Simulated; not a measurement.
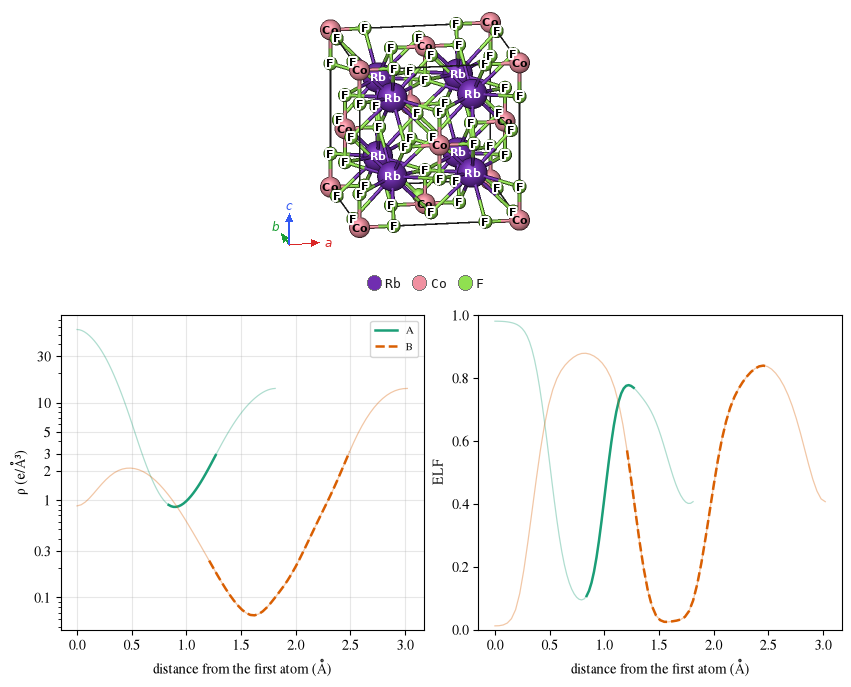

The picture shows: Rb2CoF6. Valence electron density and electron localisation function along straight lines between neighbouring atoms. Thin, pale parts lie inside the atomic spheres. The structure is drawn too.

Space group Fm-3m; a cell that goes back to a database of computed crystals (as listed there, or changed since), not necessarily the ambient phase; Hubbard U of 3.32 eV on Co d only; spin-polarised.

Level of theory: DFT PBE+U+D3(BJ), scalar-relativistic, plane waves, PAW.

In a PAW calculation such maps are meaningful between the atoms, not at the nuclei.

**Which curve belongs to which contact (Co–F and Rb–F)? The first atom named is at distance zero.**

Curve A: Co–F (1.81 Å): ρ at the midpoint is about 0.85 e/Å³; the ELF peaks at about 0.80 in the valence shell of F, 0.6 Å from its nucleus, and is about 0.20 at the midpoint: no localised pair shows between them. Curve B: Rb–F (3.02 Å): ρ at the midpoint is about 0.07 e/Å³; the ELF is about 0.05 at the midpoint (no shared electron pair shows on this line).

Time and hardware: the PBE+U+D3(BJ) cell relaxation behind this (9 atoms in its input) needed 15 s of wall time on 2 threads of AMD EPYC 9B45 (Zen 5), with a peak memory of 0.78 GiB. The host was shared, and the program was a development build.
